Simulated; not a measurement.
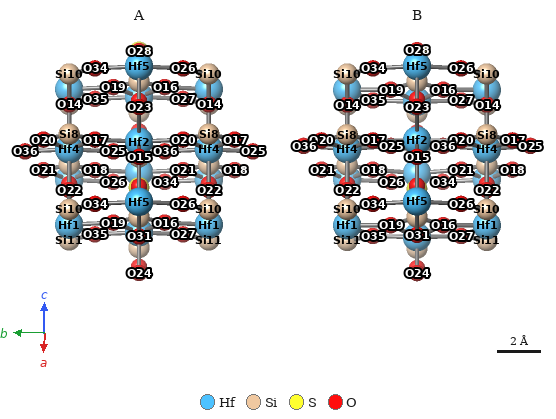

Two geometries of a defect cell of composition Hf6Si6SO23, drawn at one scale. One is the start of a relaxation, the other its converged end. The picture is a ball-and-stick view of the atoms within 5.8 Å of the atom that moves most (axes of the conventional cell (2 times the calculation's cell) (origin shifted)), seen from a free direction. Lengths and directions refer to the drawn axes.

Method: DFT PBE, scalar-relativistic, plane waves, PAW. Set-up: plane-wave cutoff 420 eV; k-point mesh 2 × 2 × 2; occupations gaussian; smearing width 0.02 eV; no spin polarisation; atoms relaxed in a fixed cell; force threshold 0.03 eV/Å; at most 40 steps.

> Which one is relaxed?

Structure B is the relaxed one. The largest move is that of a Si atom, 0.33 Å along [−1 0 2]. By element the largest moves are Si 0.33 Å, O 0.27 Å, Hf 0.24 Å, S 0.13 Å. The cell stays as it was. Near-neighbour distances that change, for instance: S–Si 1.638 → 1.982 Å, Hf–S 2.276 → 2.481 Å, Hf–O 2.139 → 1.955 Å, Hf–Hf 3.647 → 3.475 Å. Bond angles that change, for instance: Hf–O–Si 99.1° → 112.1°, Hf–S–Si 149.5° → 158.1°, Hf–O–Si 149.5° → 141.5°. The energy falls by 4.229 eV per cell of the calculation in 6 geometry steps. The largest force component goes from 16 to 0.0045 eV/Å. Cost: 48 s on 8 threads of Arm Neoverse V1, with other jobs on the host, peak memory 2.3 GiB.

Limits of the set-up: the periodic images lie only 6.6 Å apart, so the values are limited by the cell's size.
